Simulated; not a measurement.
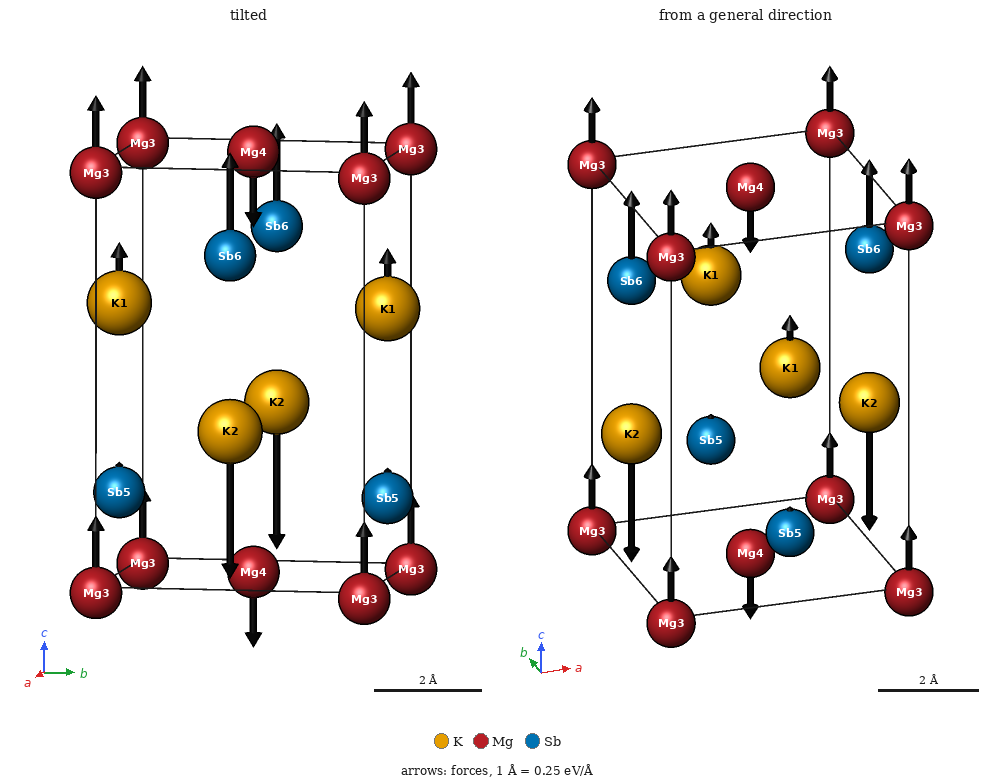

The crystal in a spheres-only representation, seen slightly off an axis and from a general direction. Lines trace the edges of the simulation cell. The arrows are the computed forces on the atoms.

System: KMgSb. The calculation: DFT PBE, scalar-relativistic, plane waves, PAW, with an energy cutoff of 420 eV, k-grid 6×6×4, Gaussian smearing of 0.02 eV, no spin polarisation.

### Has this structure been optimised to equilibrium?

No. The atoms still feel forces of up to about 0.55 eV/Å, far above a usual threshold of 0.01 to 0.03 eV/Å.

### Find the atom with the largest force.

K2, about 0.55 eV/Å.

The starting point was a structure as deposited in the Crystallography Open Database. The cell was then strained or its atoms displaced on purpose. It went into a calculation with the program.

The PBE single point behind this (6 atoms in its input) needed 49 s of wall time on one thread (processor not recorded). Command: `dft run input.yaml --threads 1 --pin off --max-ram 1331MiB --backend cpu --events-out ev --progress --plain --runs-dir out`. The program was a development build.
